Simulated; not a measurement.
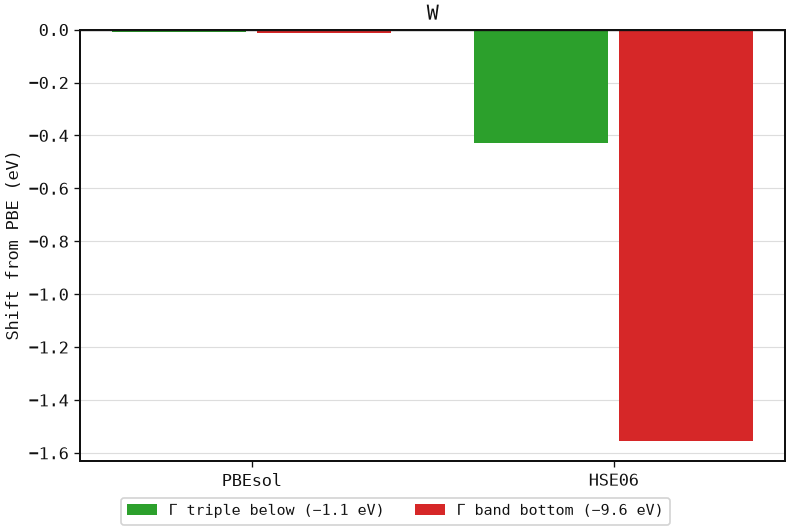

Levels near the Fermi level of bcc W, space group Im-3m, 1 atom in the primitive cell (cubic a = 3.165 Å), a metal, by three methods on one cell, as shifts from PBE. Each level is counted from the Fermi level of its run and named by k point, degeneracy (spin aside) and side; the legend gives its PBE energy; the band bottom is the lowest valence level above the core-like shells. The cell is at 6 GPa in PBE.

Which method departs most from PBE, and how?

Answer. HSE06: it moves Γ triple below by −0.43 eV and Γ band bottom by −1.55 eV. Exact exchange pushes filled levels down from the Fermi level and so widens the occupied bands. At these levels the other method stays within 0.01 eV of PBE.

How does the occupied bandwidth compare?

Answer. The Fermi level lies 9.55 eV (PBE), 9.57 eV (PBEsol) and 11.11 eV (HSE06) above the band bottom.

| method | Γ triple below (eV) | Γ band bottom (eV) |
| --- | --- | --- |
| PBE | −1.15 | −9.55 |
| PBEsol | −1.16 | −9.57 |
| HSE06 | −1.58 | −11.11 |

Settings. PBE: PseudoDojo stringent (PBE files), 12×12×12 k mesh, 1007 eV cutoff, Fermi-Dirac smearing of 0.05 eV. PBEsol: PseudoDojo stringent (PBEsol files), 12×12×12 k mesh, 1007 eV cutoff, Fermi-Dirac smearing of 0.05 eV. HSE06: PseudoDojo stringent (PBEsol files), 9×9×9 k mesh in the self-consistent step, 1007 eV cutoff, Fermi-Dirac smearing of 0.1 eV. No run carries moments or holds spin-orbit coupling.

Spin-orbit coupling is left out, which matters for W. HSE06: the potentials were made for another functional. HSE06: the k mesh is thin for exact exchange. The meshes or smearings differ, which moves the Fermi levels.

Run times: 3 timed runs behind this took 2 to 40 s of wall time each, on 1 to 2 threads of various Arm Neoverse processors. Among them: PBE band structure, 2 s on 2 threads; PBEsol single point, 2.4 s on 2 threads. Launch command of the longest: `dft run input.yaml --threads 1 --pin off --max-ram 2560MiB --backend cpu --events-out ev --progress --plain --runs-dir out`. The times give a sense of scale, and aren't a controlled comparison. The hosts were shared, and the program was a development build.
